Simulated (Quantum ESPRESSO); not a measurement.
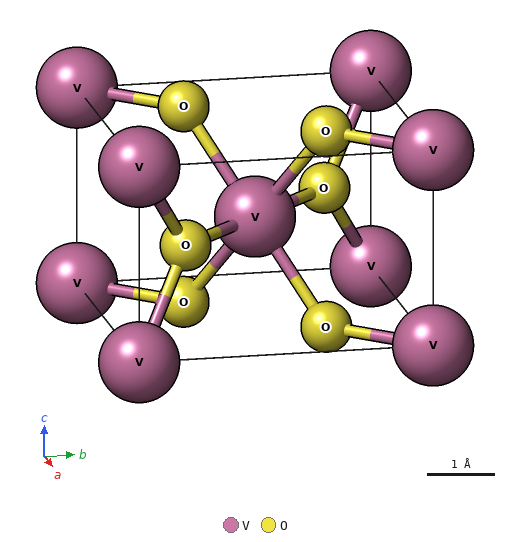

Figure 1. The structure as given in the input (ball-and-stick view of the cell of the calculation, seen slightly off an axis). An atom can appear more than once, as a periodic image.

Relaxation of cell and atoms, with input and output: VO$_{2}$ (part 1 of 2)

The run: relaxation of cell and atoms of VO$_{2}$ (P4₂/mnm, 6 atoms in the cell). Method and program: Kohn-Sham DFT of a periodic cell, B86bPBE, PseudoDojo 0.4.1 SR PBE standard, spin-polarised (Quantum ESPRESSO 7.5).

The structure derives from a Materials Project entry.

### What the program printed
```
This program is part of the open-source Quantum ESPRESSO suite
     for quantum simulation of materials; please cite
         "P. Giannozzi et al., J. Phys.:Condens. Matter 21 395502 (2009);
         "P. Giannozzi et al., J. Phys.:Condens. Matter 29 465901 (2017);
         "P. Giannozzi et al., J. Chem. Phys. 152 154105 (2020);
          URL
     in publications or presentations arising from this work. More details at

     IMPORTANT: XC functional enforced from input :
     Exchange-correlation= B86BPBE
                           (   1   4  22   4   0   0   0)
     Any further DFT definition will be discarded
     Please, verify this is what you really want

     Message from routine setup:
     using ibrav=0 with symmetry is DISCOURAGED, use correct ibrav instead

     G-vector sticks info
     --------------------
     sticks:   dense  smooth     PW     G-vecs:    dense   smooth      PW
     Sum        1941    1941    553                43333    43333    6489

     Using Slab Decomposition

     bravais-lattice index     =            0
     lattice parameter (alat)  =       8.5174  a.u.
     unit-cell volume          =     417.3683 (a.u.)^3
     number of atoms/cell      =            6
     number of atomic types    =            2
     number of electrons       =        50.00
     number of Kohn-Sham states=           37
     kinetic-energy cutoff     =      84.0000  Ry
     charge density cutoff     =     336.0000  Ry
     scf convergence threshold =      1.2E-09
     mixing beta               =       0.3000
     number of iterations used =            8  plain     mixing
     energy convergence thresh.=      1.0E-05
     force convergence thresh. =      4.0E-04
     press convergence thresh. =      3.0E-01
     Exchange-correlation= B86BPBE
                           (   1   4  22   4   0   0   0)
     nstep                     =           40

     celldm(1)=   8.517377  celldm(2)=   0.000000  celldm(3)=   0.000000
     celldm(4)=   0.000000  celldm(5)=   0.000000  celldm(6)=   0.000000

     crystal axes: (cart. coord. in units of alat)
               a(1) = (   1.000000   0.000000   0.000000 )
               a(2) = (   0.000000   1.000000   0.000000 )
               a(3) = (   0.000000   0.000000   0.675463 )

     reciprocal axes: (cart. coord. in units 2 pi/alat)
               b(1) = (  1.000000  0.000000  0.000000 )
               b(2) = (  0.000000  1.000000  0.000000 )
               b(3) = (  0.000000  0.000000  1.480465 )

     PseudoPot. # 1 for V  read from file:
     V.upf
     Pseudo is Norm-conserving + core correction, Zval = 13.0
     Generated using ONCVPSP code by D. R. Hamann
     Using radial grid of 1536 points,  6 beta functions with:
                l(1) =   0
                l(2) =   0
                l(3) =   1
                l(4) =   1
                l(5) =   2
                l(6) =   2

     PseudoPot. # 2 for O  read from file:
     O.upf
     Pseudo is Norm-conserving + core correction, Zval =  6.0
     Generated using ONCVPSP code by D. R. Hamann
     Using radial grid of  936 points,  5 beta functions with:
                l(1) =   0
                l(2) =   0
                l(3) =   1
                l(4) =   1
                l(5) =   2

     atomic species   valence    mass     pseudopotential
     V                13.00    50.94150     V ( 1.00)
     O                 6.00    15.99900     O ( 1.00)

     Starting magnetic structure
     atomic species   magnetization
     V               0.154
     O               0.000

     16 Sym. Ops., with inversion, found ( 8 have fractional translation)

   Cartesian axes

     site n.     atom                  positions (alat units)
         1        V      tau(   1) = (   0.5000000   0.5000000   0.3377317  )
         2        V      tau(   2) = (   0.0000000   0.0000000   0.0000000  )
         3        O      tau(   3) = (   0.2003580   0.7996420   0.3377317  )
         4        O      tau(   4) = (   0.7996420   0.2003580   0.3377317  )
         5        O      tau(   5) = (   0.7003580   0.7003580   0.0000000  )
         6        O      tau(   6) = (   0.2996420   0.2996420   0.0000000  )

     number of k points=     9  Fermi-Dirac smearing, width (Ry)=  0.0037
                       cart. coord. in units 2pi/alat
        k(    1) = (   0.0000000   0.0000000   0.0000000), wk =   0.0222222
        k(    2) = (   0.0000000   0.0000000   0.2960930), wk =   0.0444444
        k(    3) = (   0.0000000   0.0000000   0.5921861), wk =   0.0444444
        k(    4) = (   0.0000000   0.3333333   0.0000000), wk =   0.0888889
        k(    5) = (   0.0000000   0.3333333   0.2960930), wk =   0.1777778
        k(    6) = (   0.0000000   0.3333333   0.5921861), wk =   0.1777778
        k(    7) = (   0.3333333   0.3333333   0.0000000), wk =   0.0888889
        k(    8) = (   0.3333333   0.3333333   0.2960930), wk =   0.1777778
        k(    9) = (   0.3333333   0.3333333   0.5921861), wk =   0.1777778

     Dense  grid:    43333 G-vectors     FFT dimensions: (  50,  50,  36)

     Generating pointlists ...
     new r_m :   0.1748 (alat units)  1.4888 (a.u.) for type    1
     new r_m :   0.1748 (alat units)  1.4888 (a.u.) for type    2

     Initial potential from superposition of free atoms

     starting charge      49.9979, renormalised to      50.0000
     Starting wfcs are   36 randomized atomic wfcs +    1 random wfcs

     Self-consistent Calculation

     iteration #  1     ecut=    84.00 Ry     beta= 0.30
     Davidson diagonalization with overlap
     ethr =  1.00E-02,  avg # of iterations =  5.3

     total energy              =    -427.60061329 Ry
     estimated scf accuracy    <       2.78079821 Ry

     total magnetization       =     2.00 Bohr mag/cell
     absolute magnetization    =     2.26 Bohr mag/cell

     iteration #  2     ecut=    84.00 Ry     beta= 0.30
     Davidson diagonalization with overlap
     ethr =  5.56E-03,  avg # of iterations =  2.1

     total energy              =    -428.04791497 Ry
     estimated scf accuracy    <       0.90937718 Ry

     total magnetization       =     2.06 Bohr mag/cell
     absolute magnetization    =     3.47 Bohr mag/cell

     iteration #  3     ecut=    84.00 Ry     beta= 0.30
     Davidson diagonalization with overlap
     ethr =  1.82E-03,  avg # of iterations =  1.3

     total energy              =    -428.22146811 Ry
     estimated scf accuracy    <       0.15240483 Ry

     total magnetization       =     2.00 Bohr mag/cell
     absolute magnetization    =     2.64 Bohr mag/cell

     iteration #  4     ecut=    84.00 Ry     beta= 0.30
     Davidson diagonalization with overlap
     ethr =  3.05E-04,  avg # of iterations =  2.4

     total energy              =    -428.24720027 Ry
     estimated scf accuracy    <       0.01482505 Ry

     total magnetization       =     2.00 Bohr mag/cell
     absolute magnetization    =     2.82 Bohr mag/cell

     iteration #  5     ecut=    84.00 Ry     beta= 0.30
     Davidson diagonalization with overlap
     ethr =  2.97E-05,  avg # of iterations =  1.9

     total energy              =    -428.24727285 Ry
     estimated scf accuracy    <       0.00291257 Ry

     total magnetization       =     2.00 Bohr mag/cell
     absolute magnetization    =     2.77 Bohr mag/cell

     iteration #  6     ecut=    84.00 Ry     beta= 0.30
     Davidson diagonalization with overlap
     ethr =  5.83E-06,  avg # of iterations =  2.6

     total energy              =    -428.24792435 Ry
     estimated scf accuracy    <       0.00130957 Ry

     total magnetization       =     2.00 Bohr mag/cell
     absolute magnetization    =     2.71 Bohr mag/cell

     iteration #  7     ecut=    84.00 Ry     beta= 0.30
     Davidson diagonalization with overlap
     ethr =  2.62E-06,  avg # of iterations =  1.7

     total energy              =    -428.24814430 Ry
     estimated scf accuracy    <       0.00002556 Ry

     total magnetization       =     2.00 Bohr mag/cell
     absolute magnetization    =     2.72 Bohr mag/cell

     iteration #  8     ecut=    84.00 Ry     beta= 0.30
     Davidson diagonalization with overlap
     ethr =  5.11E-08,  avg # of iterations =  2.0

     total energy              =    -428.24814462 Ry
     estimated scf accuracy    <       0.00004381 Ry

     total magnetization       =     2.00 Bohr mag/cell
     absolute magnetization    =     2.71 Bohr mag/cell

     iteration #  9     ecut=    84.00 Ry     beta= 0.30
     Davidson diagonalization with overlap
     ethr =  5.11E-08,  avg # of iterations =  1.4

     total energy              =    -428.24815218 Ry
     estimated scf accuracy    <       0.00000313 Ry

     total magnetization       =     2.00 Bohr mag/cell
     absolute magnetization    =     2.71 Bohr mag/cell

     iteration # 10     ecut=    84.00 Ry     beta= 0.30
     Davidson diagonalization with overlap
     ethr =  6.26E-09,  avg # of iterations =  2.0

     total energy              =    -428.24815287 Ry
     estimated scf accuracy    <       0.00000403 Ry

     total magnetization       =     2.00 Bohr mag/cell
     absolute magnetization    =     2.70 Bohr mag/cell

[... 77 further cycles ...]
     iteration #  7     ecut=    84.00 Ry     beta= 0.30
     Davidson diagonalization with overlap
     ethr =  6.24E-07,  avg # of iterations =  2.0

     total energy              =    -428.26783071 Ry
     estimated scf accuracy    <       0.00025872 Ry

     total magnetization       =     2.00 Bohr mag/cell
     absolute magnetization    =     2.53 Bohr mag/cell

     iteration #  8     ecut=    84.00 Ry     beta= 0.30
     Davidson diagonalization with overlap
     ethr =  5.17E-07,  avg # of iterations =  1.0

     total energy              =    -428.26782376 Ry
     estimated scf accuracy    <       0.00006290 Ry

     total magnetization       =     2.00 Bohr mag/cell
     absolute magnetization    =     2.53 Bohr mag/cell

     iteration #  9     ecut=    84.00 Ry     beta= 0.30
     Davidson diagonalization with overlap
     ethr =  1.26E-07,  avg # of iterations =  1.6

     total energy              =    -428.26783847 Ry
     estimated scf accuracy    <       0.00000981 Ry

     total magnetization       =     2.00 Bohr mag/cell
     absolute magnetization    =     2.54 Bohr mag/cell

     iteration # 10     ecut=    84.00 Ry     beta= 0.30
     Davidson diagonalization with overlap
     ethr =  1.96E-08,  avg # of iterations =  1.7

     total energy              =    -428.26784107 Ry
     estimated scf accuracy    <       0.00000061 Ry

     total magnetization       =     2.00 Bohr mag/cell
     absolute magnetization    =     2.54 Bohr mag/cell

     iteration # 11     ecut=    84.00 Ry     beta= 0.30
     Davidson diagonalization with overlap
     ethr =  1.21E-09,  avg # of iterations =  2.0

     total energy              =    -428.26784123 Ry
     estimated scf accuracy    <       0.00000007 Ry

     total magnetization       =     2.00 Bohr mag/cell
     absolute magnetization    =     2.55 Bohr mag/cell

     iteration # 12     ecut=    84.00 Ry     beta= 0.30
     Davidson diagonalization with overlap
     ethr =  1.44E-10,  avg # of iterations =  2.0

     total energy              =    -428.26784130 Ry
     estimated scf accuracy    <       0.00000002 Ry

     total magnetization       =     2.00 Bohr mag/cell
     absolute magnetization    =     2.55 Bohr mag/cell

     iteration # 13     ecut=    84.00 Ry     beta= 0.30
     Davidson diagonalization with overlap
     ethr =  3.19E-11,  avg # of iterations =  1.9

     total energy              =    -428.26784131 Ry
     estimated scf accuracy    <          2.0E-09 Ry

     total magnetization       =     2.00 Bohr mag/cell
     absolute magnetization    =     2.55 Bohr mag/cell

     iteration # 14     ecut=    84.00 Ry     beta= 0.30
     Davidson diagonalization with overlap
     ethr =  3.99E-12,  avg # of iterations =  2.0

     total energy              =    -428.26784131 Ry
     estimated scf accuracy    <          2.3E-10 Ry

     total magnetization       =     2.00 Bohr mag/cell
     absolute magnetization    =     2.55 Bohr mag/cell

     iteration # 15     ecut=    84.00 Ry     beta= 0.30
     Davidson diagonalization with overlap
     ethr =  4.55E-13,  avg # of iterations =  2.0

     total energy              =    -428.26784131 Ry
     estimated scf accuracy    <          5.6E-11 Ry

     total magnetization       =     2.00 Bohr mag/cell
     absolute magnetization    =     2.55 Bohr mag/cell

     iteration # 16     ecut=    84.00 Ry     beta= 0.30
     Davidson diagonalization with overlap
     ethr =  1.12E-13,  avg # of iterations =  2.0

     Magnetic moment per site  (integrated on atomic sphere of radius R)
     atom   1 (R=0.175)  charge=  9.4814  magn=  0.8531
     atom   2 (R=0.175)  charge=  9.4814  magn=  0.8531
     atom   3 (R=0.175)  charge=  5.3146  magn= -0.0617
     atom   4 (R=0.175)  charge=  5.3146  magn= -0.0617
     atom   5 (R=0.175)  charge=  5.3146  magn= -0.0617
     atom   6 (R=0.175)  charge=  5.3146  magn= -0.0617

     End of self-consistent calculation

 ------ SPIN UP ------------

          k = 0.0000 0.0000 0.0000 (  5271 PWs)   bands (ev):

   -55.3096 -55.3012 -29.1426 -29.1426 -29.0625 -29.0624 -29.0624 -29.0447
    -9.0621  -7.6434  -7.1648  -7.1648   3.1332   3.7322   4.1729   5.5017
     5.5017   6.4784   6.4784   7.4429   8.7875   8.9307   8.9307   9.3334
     9.7862  10.0274  10.4466  10.4466  10.5731  12.6116  12.6801  14.8580
    14.8580  15.9446  17.6260  21.3456  21.3456

          k = 0.0000 0.0000 0.3168 (  5236 PWs)   bands (ev):

   -55.2976 -55.2908 -29.1769 -29.1632 -29.1189 -29.1189 -29.0537 -29.0537
    -8.6722  -7.4712  -7.2782  -7.2782   3.6991   4.1336   4.6584   5.0018
     5.0018   6.2193   7.1855   7.2166   7.2166   7.9494   7.9494   9.2500
    10.2572  10.4451  10.6739  11.1189  11.1189  12.4043  13.1219  14.4532
    14.4532  15.4252  18.8256  22.8124  22.8124

          k = 0.0000 0.0000 0.6335 (  5240 PWs)   bands (ev):

   -55.2774 -55.2748 -29.3570 -29.3522 -29.0791 -29.0791 -29.0404 -29.0404
    -7.8461  -7.4660  -7.4660  -7.3475   4.5050   4.6224   5.1003   5.1003
     5.2046   5.6228   6.0101   6.4443   6.4443   7.7016   7.7016   7.8493
    10.7326  11.0260  11.3825  11.6556  11.7390  11.7390  13.6170  14.1604
    14.4295  14.4295  21.2067  23.3887  24.8013
```

Cost: the B86bPBE cell relaxation behind this (6 atoms in its input) took 5.4 min on one thread of AMD EPYC 7B13 (Zen 3). Launch command: `OMP_NUM_THREADS=1 pw.x -in pw.in > pw.out`. The host was shared with other jobs.
